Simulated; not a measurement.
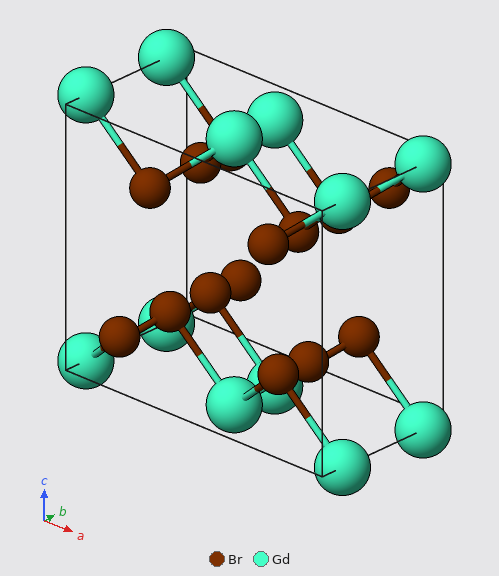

Structure drawing (ball-and-stick), viewed slightly off an axis. The conventional unit cell is outlined; an atom on or near a face, edge or corner is repeated at each equivalent position.

The lattice constants are a = 7.22 Å, b = 12.51 Å, c = 6.84 Å, α = 90.00°, β = 110.60°, γ = 90.00°.

The composition is GdBr3.

What are the crystal system and the lattice centring?

Base-centred monoclinic.

State the space group and its number.

C2/m (No. 12), with Br on 4i, Br on 8j and Gd on 4g.

Describe the coordination of Br.

Two Gd in a bent arrangement at about 2.7 to 2.9 Å.

How do the bonded atoms link up through the crystal?

The bonds build GdBr3 layers parallel to (001).

Its origin is a structure as deposited in the Crystallography Open Database. Earlier steps of the study may have refined or changed the cell and positions. A calculation with the program used it as input.

At this level of theory the cell isn't at rest (force components up to 1.5 eV/Å), so its distances can differ from those at equilibrium, the more so the softer the solid.

Run time: the run behind this (8 atoms in its input) needed 4.3 min on 2 threads of Arm Neoverse V1, with a peak memory of 1.4 GiB. The command was `dft run input.yaml --threads 2 --pin off --max-ram 5120MiB --backend cpu --events-out ev --progress --plain --runs-dir out`. The host was shared, and the program was a development build.
